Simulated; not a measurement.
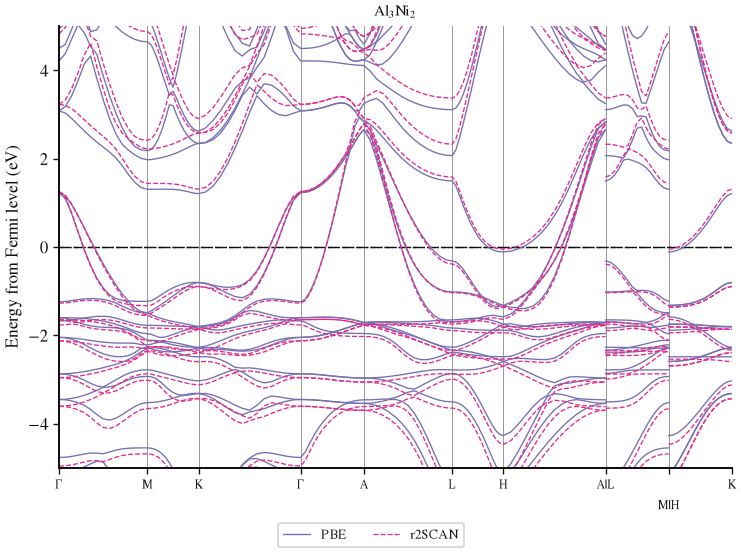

Band structures of Al₃Ni₂, space group P-3m1 (No. 164), 5 atoms in the cell, by two methods on the same cell. Each is counted from its own Fermi level.

Question: How do the methods compare?

Answer: Both give a metal. The 4 bands that come within 1 eV of the Fermi level differ by 0.07 eV on average and by 0.29 eV at most (between K and Γ).

Settings. PBE: DFT PBE, scalar-relativistic, plane waves, PAW, no spin polarisation, 12×12×8 k mesh, 420 eV cutoff, Gaussian smearing of 0.1 eV. r2SCAN: DFT r2SCAN, scalar-relativistic, plane waves, PAW, no spin polarisation, 12×12×8 k mesh, 500 eV cutoff, Gaussian smearing of 0.1 eV.

The run has no spin polarisation, so a magnetic state may lie lower.

Timing: of two timed runs behind this (inputs of 5 atoms), the shorter took 1.8 min of wall time and the longer 2.6 min, on one thread of Arm Neoverse V1. The hosts were shared, and the program was a development build.
